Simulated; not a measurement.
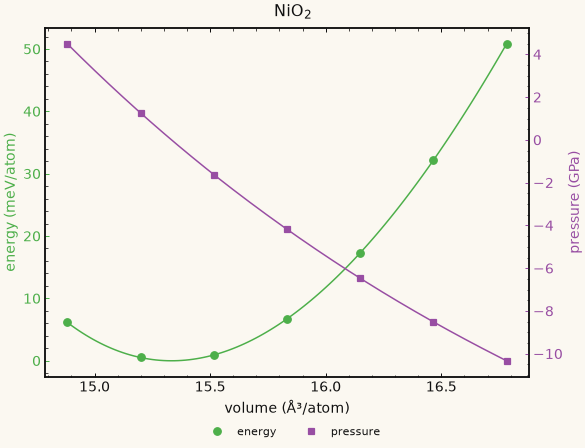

Caption: Energy and pressure against volume for NiO₂, space group R-3m (No. 166).

A third-order Birch–Murnaghan fit gives V0 = 15.33 Å³/atom, B0 = 141 GPa and B′ = 4.6. The energy is 6.14 meV/atom at volume 14.88 Å³/atom and 50.80 meV/atom at 16.78 Å³/atom; the lowest computed point is at volume 15.20 Å³/atom (0.52 meV/atom), in a single well. The pressure falls from 4.49 GPa at volume 14.88 Å³/atom to −10.33 GPa at 16.78 Å³/atom, and changes sign near 15.34 Å³/atom.

Computed with an electronic-structure code: all-electron LAPW DFT, collinear spins; energies at scaled volumes of the given cell, shape and fractions fixed, counted from the fit's minimum, third-order Birch-Murnaghan fit. Level: r2SCAN, collinear spin.

| setting | value |
| --- | --- |
| k mesh | 11×11×11 |
| occupations | Fermi–Dirac |
| smearing width | 0.05 eV |
| potentials | all electron LAPW, scalar relativistic |
| program settings | basis error eV/atom 0.002 |

Cell as given: a = 7.160 Å, b = 7.160 Å, c = 7.160 Å, α = 22.59°, β = 22.59°, γ = 22.59°; 3 atoms.

Caveats: the program warns: seeded moment not kept; the atomic fractions, and in a volume scan the shape, are frozen while scaling, which makes layered, chain and framework solids too stiff.

A run of the r2SCAN equation of state behind this (3 atoms in its input) took 2.8 min (wall time) on 4 threads of AMD EPYC 9R45 (Zen 5). The host was shared, and the program was a development build.
